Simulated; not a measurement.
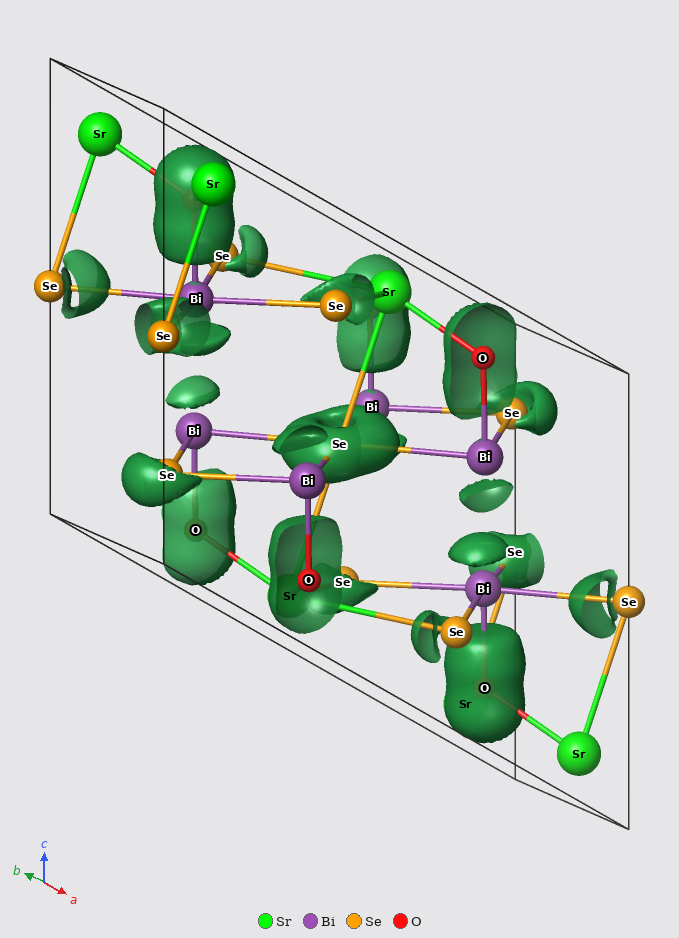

The picture shows: Sr2Bi2Se3O2. Density of the Kohn–Sham states from −4.7 to −3.1 eV about the valence-band maximum (the lower third of the upper valence band), scaled to one electron a cell: green surface at 0.01 1/Å³, in the conventional cell seen at an oblique angle.

Space group C2/m. Spin-orbit coupling, left out here, splits and shifts the levels of such heavy elements, by tenths of an eV up to several eV. The cell comes from a database of computed structures, not from a measurement.

Computed with an electronic-structure code, DFT PBE, scalar-relativistic, plane waves, PAW.

Core electrons are frozen (PAW), so the fields are smoothed inside the atomic spheres.

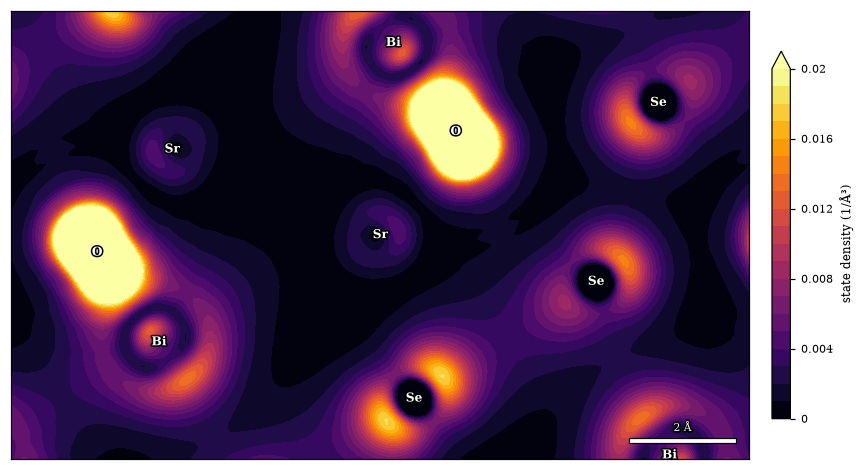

Second picture: a map on the (010) plane of the conventional cell.

### Describe these states.

Projected on a minimal set of atomic orbitals (Löwdin), they are O 2p (35 %), Se 4p (30 %) and Bi 6p (30 %). In space (atomic cells sized by Bader volumes) the density divides as Se about 40 %, O about 35 %, Bi about 20 % and Sr little.

Run times: of two timed runs behind this (inputs of 9 atoms), the shorter took 69 s of wall time and the longer 2.2 min, on 2 threads of Arm Neoverse N1. Launch command: `dft run input.yaml --threads 2 --pin off --max-ram 4096MiB --backend cpu --events-out ev --progress --plain --runs-dir out`. The hosts were shared, so the times are rough. The program was a development build.
